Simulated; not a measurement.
# Calculations on K$_{4}$BeAs$_{2}$

**1. Relaxation**

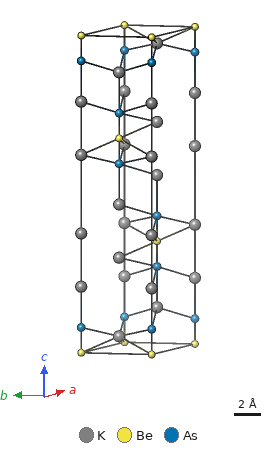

This is the input geometry for a relaxation of a crystal of K4BeAs2 (set up in R-3m). The picture is a ball-and-stick view of the conventional cell (3 times the calculation's cell), seen from a free direction. Lengths and directions refer to the drawn axes.

Theory: DFT PBE, scalar-relativistic, plane waves, PAW.

Input
```yaml
crystal:
  lattice:
    - [2.8403498893, 1.6398767732, 8.6]
    - [-2.8403498893, 1.6398767732, 8.6]
    - [0.0, -3.2797535464, 8.6]
  atoms:
    - { symbol: K, position: [0.37615, 0.37615, 0.37615] }
    - { symbol: K, position: [0.62385, 0.62385, 0.62385] }
    - { symbol: K, position: [0.20833, 0.20833, 0.20833] }
    - { symbol: K, position: [0.79167, 0.79167, 0.79167] }
    - { symbol: Be, position: [0.0, 0.0, 0.0] }
    - { symbol: As, position: [0.07985, 0.07985, 0.07985] }
    - { symbol: As, position: [0.92015, 0.92015, 0.92015] }
basis:
  ecutwfc: 420
kpoints:
  mp_grid: { grid: [6, 6, 6] }
hamiltonian:
  xc: pbe
scf:
  occupations: { method: gaussian, width: 0.02 }
output:
  forces: true
  stress: true
  eigenvalues: true
relax:
  adjacent_minimum: "off"
  f_tol: 0.005
  max_steps: 80
  cell: { stress_tol: 0.05 }
```

### What does the optimiser find from here?

After 3 accepted moves (4 points after the start) the energy has fallen by 1.7 meV per atom. Largest force component: 0.26 eV/Å at the start, 0.0015 eV/Å at the end. Pressure: 0.53 GPa at the start and 0.00 GPa at the end. The SCF was repeated once at an unchanged geometry on a basis and grid sized afresh for the cell, which shifted the energy by less than 0.05 meV per atom at most. The largest moves relative to the cell, 0.012 Å, are those of K3 and K4. K3 goes along +c. Largest moves by element: K 0.012 Å, As 0.007 Å. Be stays in place. The volume changes by +2.2 %, with a = b 5.681 → 5.716 Å (+0.6 %), c 25.800 → 26.044 Å (+0.9 %). Among the contacts that change: K3–As6 3.315 → 3.351 Å, Be5–As6 2.060 → 2.087 Å, K1–Be5 3.461 → 3.484 Å, K1–As6 3.416 → 3.439 Å. The space group stays R-3m (No. 166).

After the run, drawn alike:

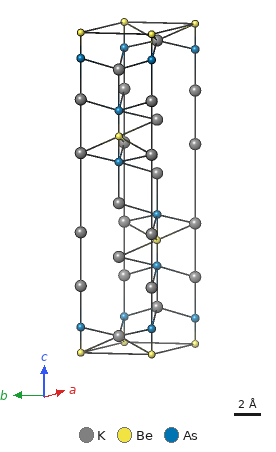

**2. Relaxation**

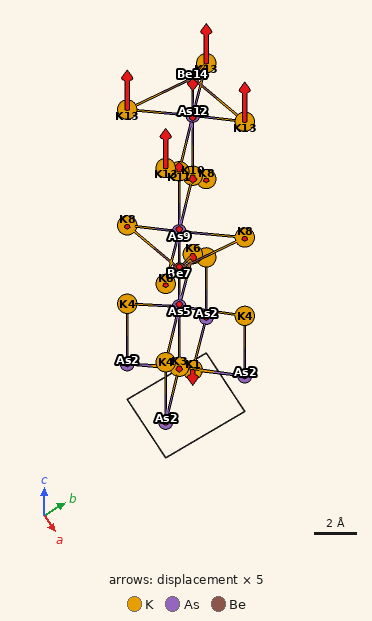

A relaxation of a slab of composition K4BeAs2 (cut from the R-3m phase). The starting structure is drawn; red arrows show the displacements, 5 times their true length.

The picture is a ball-and-stick view of the cell of the calculation, outlined in the plane, without the vacuum, seen from a free direction.

Case: (0 0 1) slab, atoms relaxed. The slab is the (0 0 1) face of K4BeAs2.

Theory: DFT PBE, scalar-relativistic, plane waves, PAW.

Input
```yaml
crystal:
  lattice:
    - [5.7155591146, 0.0, 0.0]
    - [-2.8577795573, 4.9498193901, 0.0]
    - [0.0, 0.0, 31.2441394462]
  atoms:
    - { symbol: K, position: [0.3333333333, 0.6666666667, 0.2400450175] }
    - { symbol: As, position: [0.0, 0.0, 0.2710237195] }
    - { symbol: K, position: [0.6666666667, 0.3333333333, 0.3080613669] }
    - { symbol: K, position: [0.0, 0.0, 0.3782727539] }
    - { symbol: As, position: [0.6666666667, 0.3333333333, 0.4153104014] }
    - { symbol: K, position: [0.3333333333, 0.6666666667, 0.4462891034] }
    - { symbol: Be, position: [0.6666666667, 0.3333333333, 0.4820963678] }
    - { symbol: K, position: [0.0, 0.0, 0.5179036322] }
    - { symbol: As, position: [0.6666666667, 0.3333333333, 0.5488823342] }
    - { symbol: K, position: [0.3333333333, 0.6666666667, 0.5859199816] }
    - { symbol: K, position: [0.6666666667, 0.3333333333, 0.6561313687] }
    - { symbol: As, position: [0.3333333333, 0.6666666667, 0.6931690161] }
    - { symbol: K, position: [0.0, 0.0, 0.7241477181] }
    - { symbol: Be, position: [0.3333333333, 0.6666666667, 0.7599549825] }
basis:
  ecutwfc: 420
kpoints:
  mp_grid: { grid: [6, 6, 1] }
hamiltonian:
  xc: pbe
scf:
  occupations: { method: gaussian, width: 0.05 }
output:
  forces: true
  eigenvalues: true
relax:
  adjacent_minimum: "off"
  f_tol: 0.02
  max_steps: 60
efield:
  axis: 3
  dipole_correction: true
```

Describe the change and its energy.

The atom that moves furthest relative to the layer's centre is K13 (0.45 Å along the normal (+c)). Largest moves by element: K 0.45 Å, Be 0.15 Å, As 0.07 Å. The lattice vectors keep their values. Among the contacts that change: As12–K13 3.439 → 3.619 Å, K13–Be14 3.484 → 3.340 Å, K3–As5 3.351 → 3.486 Å, As12–Be14 2.087 → 2.004 Å. Bond angles that change, for instance: As12–Be14–K13 71.3° → 81.1°, As12–K13–As12 112.4° → 104.3°, Be14–K13–Be14 110.2° → 117.6°. The energy falls by 0.125 eV per cell of the calculation in 4 geometry steps. Largest force component: 0.72 eV/Å at the start, 0.0057 eV/Å at the end.

**3. A change**

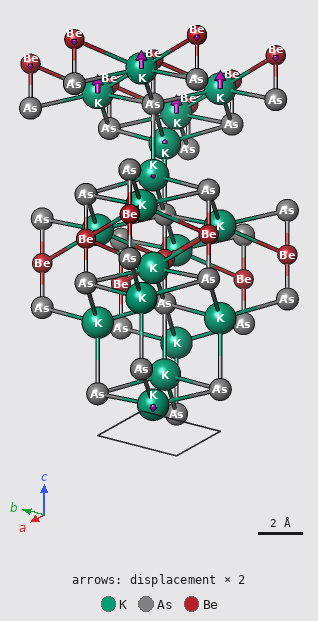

A (0 0 1) slab of K$_{4}$BeAs$_{2}$ as cut from the relaxed bulk. The purple arrows show how the atoms are displaced, magnified 2 times. A ball-and-stick model of the cell of the calculation, outlined in the plane, without the vacuum, seen from a free direction.

All numbers below come from an electronic-structure code, DFT PBE, scalar-relativistic, plane waves, PAW. Settings: plane-wave cutoff 420 eV; occupations gaussian; no spin polarisation. The k-mesh is chosen for each cell (6×6×6, 6×6×1). Smearing widths differ between the runs.

Q: Describe the change and its computed effect.

A: The atoms of the slab are relaxed at the bulk's in-plane cell. The surface energy (mean of the two faces) falls from 1.06 to 1.03 J/m². The top spacing, between the Be and K planes, goes from 1.12 to 0.52 Å (−53.7 %), the bottom one (K to As) from 0.97 to 1.11 Å (+14.7 %). The work function of the top face goes from 4.03 to 3.78 eV. The lattice vectors keep their values. The largest move relative to the layer's centre is that of a K atom, 0.45 Å along the normal (+c). Largest moves by element: K 0.45 Å, Be 0.15 Å, As 0.07 Å. Some distances before and after: As–K 3.439 → 3.398 to 3.619 Å, Be–K 3.484 → 3.340 to 3.538 Å, As–K 3.351 → 3.359 to 3.486 Å, As–Be 2.087 → 2.004 to 2.089 Å.

Wall time of the runs, where recorded: PBE cell relaxation (7 atoms), 44 s on 4 threads of Arm Neoverse N1; PBE single point (2 runs, 7 to 14 atoms), 55 to 67 s each on one thread (processor not recorded); PBE relaxation (14 atoms), 5.4 min on one thread (processor not recorded). This isn't a like-for-like benchmark. Some hosts were shared with other jobs. The program was a development build.
